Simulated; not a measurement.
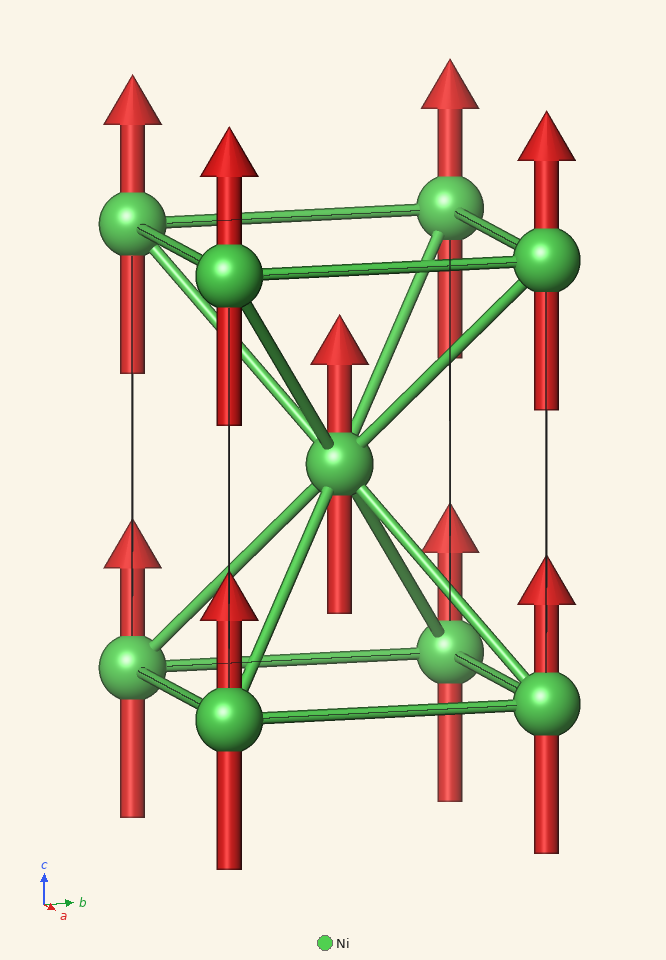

The image is a ball-and-stick drawing of a crystal, viewed slightly off an axis. The simulation cell is outlined; an atom on or near a face, edge or corner is repeated at each equivalent position. Arrows are the site magnetic moments above 0.25 μB; longer means larger, and red and blue are up and down (without spin-orbit coupling the axis itself is arbitrary).

This is the state reached for Ni. Setup: DFT PBE, scalar-relativistic, plane waves, PAW; an energy cutoff of 420 eV, Brillouin-zone sampling on a 20×20×14 mesh, Gaussian smearing of 0.1 eV, collinear spins.

Question: Describe the spin arrangement.

Answer: Ferromagnetic (within this cell). Site moments: 2 Ni +0.7 μB. The net spin moment of the whole cell is 1.3 μB.

Provenance: a structure based on an entry of the Crystallography Open Database. It was relaxed with DFT PBE, scalar-relativistic, plane waves, PAW under a constraint or pressure on the cell, so some stress remains.

Cost: the PBE cell relaxation behind this (2 atoms in its input) took 2.2 min on one thread of Intel Xeon Platinum 8375C (Ice Lake), with a peak memory of 0.74 GiB. The host was shared, so the time is rough. The program was a development build.
